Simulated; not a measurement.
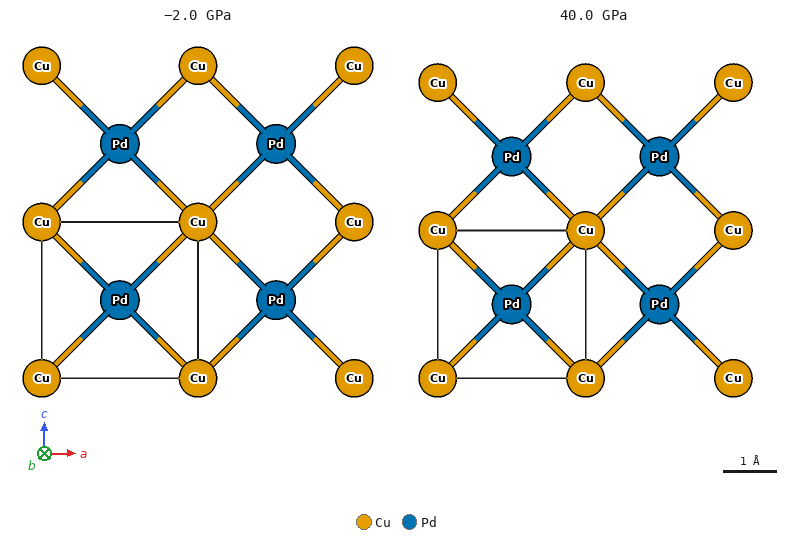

Crystalline CuPd (set up in Pm-3m), relaxed (cell and atoms) at several target pressures. The picture shows the first and the last member. A ball-and-stick model of the cell of the calculation, repeated 2 × 1 × 2 with one cell outlined, seen along the b axis.

Computed with an electronic-structure code: DFT r2SCAN, scalar-relativistic, plane waves, PAW. (plane-wave cutoff 500 eV; k-point mesh 14 × 14 × 14; occupations gaussian; smearing width 0.1 eV; no spin polarisation; cell and atoms relaxed; force threshold 0.008 eV/Å)

| pressure (GPa) | volume (Å³/atom) | a (Å) |
| --- | --- | --- |
| −2.0 | 13.390 | 2.992 |
| 0.0 | 13.230 | 2.980 |
| 2.0 | ? | ? |
| 5.0 | 12.877 | 2.953 |
| 10.0 | 12.576 | 2.930 |
| 20.0 | 12.078 | 2.891 |
| 40.0 | 11.336 | 2.830 |

**Fill in the missing row.**

Murnaghan's form V = V₀(1 + B′P/B₀)^(−1/B′), with V₀ = 13.230 Å³ from the row at zero pressure, fits the other rows with B₀ = 174 GPa and B′ = 4.85 (largest miss 0.003 Å³). At 2.0 GPa it gives 13.230 × (1 + 4.85 × 2.0/174)^(−1/4.85) = 13.083 Å³ per atom. The calculation gives 13.077 Å³/atom (a = 2.968 Å). The estimate is 0.006 Å³/atom too high. From the first member to the last: Cu–Pd 2.591 → 2.451 Å.

The whole series:

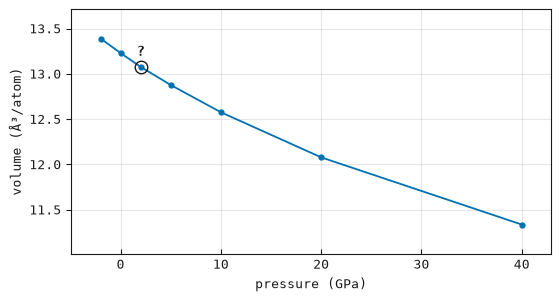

Time and hardware: 7 of the runs behind this (inputs of 2 atoms) took 30 to 54 s of wall time each (median 33 s), on one thread of Arm Neoverse N1 (where recorded). For example: r2SCAN cell relaxation, 54 s. Launch command of the longest: `dft run input.yaml --threads 1 --pin off --max-ram 2560MiB --backend cpu --events-out ev --progress --plain --runs-dir out`. Some hosts were shared, and the program was a development build.
